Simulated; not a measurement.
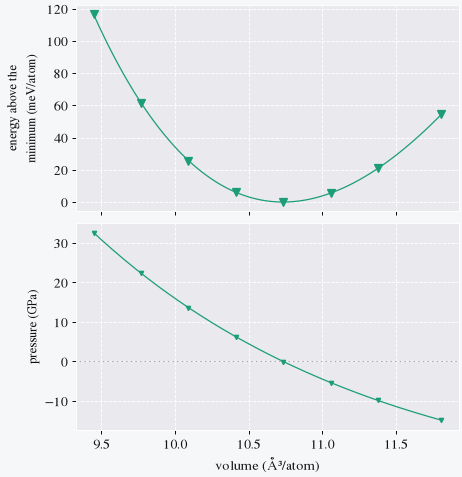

The picture above shows the energy above the minimum and pressure against volume for MgNi₃C, space group Pm-3m (No. 221).

Cell as given: a = 3.772 Å, b = 3.772 Å, c = 3.772 Å, α = 90.00°, β = 90.00°, γ = 90.00°; 5 atoms.

Method: third-order Birch-Murnaghan fit to density functional energies at scaled volumes of the given relaxed cell, shape and atoms relaxed at each volume (as far as symmetry leaves them free); energies count from the fitted minimum; plane waves with PAW datasets, Γ-centred k mesh. Level: PBEsol, no spin polarisation.

- wave cutoff: 420 eV
- k mesh: 10×10×10
- occupations: Gaussian
- smearing width: 0.1 eV

**Give the fitted equation-of-state parameters.**

A third-order Birch–Murnaghan fit gives V0 = 10.73 Å³/atom, B0 = 192 GPa and B′ = 4.4.

**What does the pressure do across the range?**

It falls from 32.60 GPa at volume 9.447 Å³/atom to −14.87 GPa at 11.809 Å³/atom, and changes sign near 10.73 Å³/atom.

Caveats: no spin polarisation, a magnetic state may lie lower.

The computed values:

```tsv
volume (Å³/atom)	energy above the minimum (meV/atom)	pressure (GPa)
9.447	116.4	32.60
9.769	61.6	22.33
10.091	25.7	13.63
10.413	6.0	6.25
10.735	0.0	-0.02
11.057	5.6	-5.35
11.379	21.0	-9.88
11.809	54.5	-14.87
```

Wall-clock times with 5 atoms in the input, where recorded: PBEsol single point (7 runs), 1.1 to 4.7 s each; PBEsol cell relaxation, 18 s. They ran on 2 threads of AMD EPYC 9R45 (Zen 5) or Arm Neoverse V2. Each time covers all that its run computed. The hosts were shared with other jobs. The program was a development build.
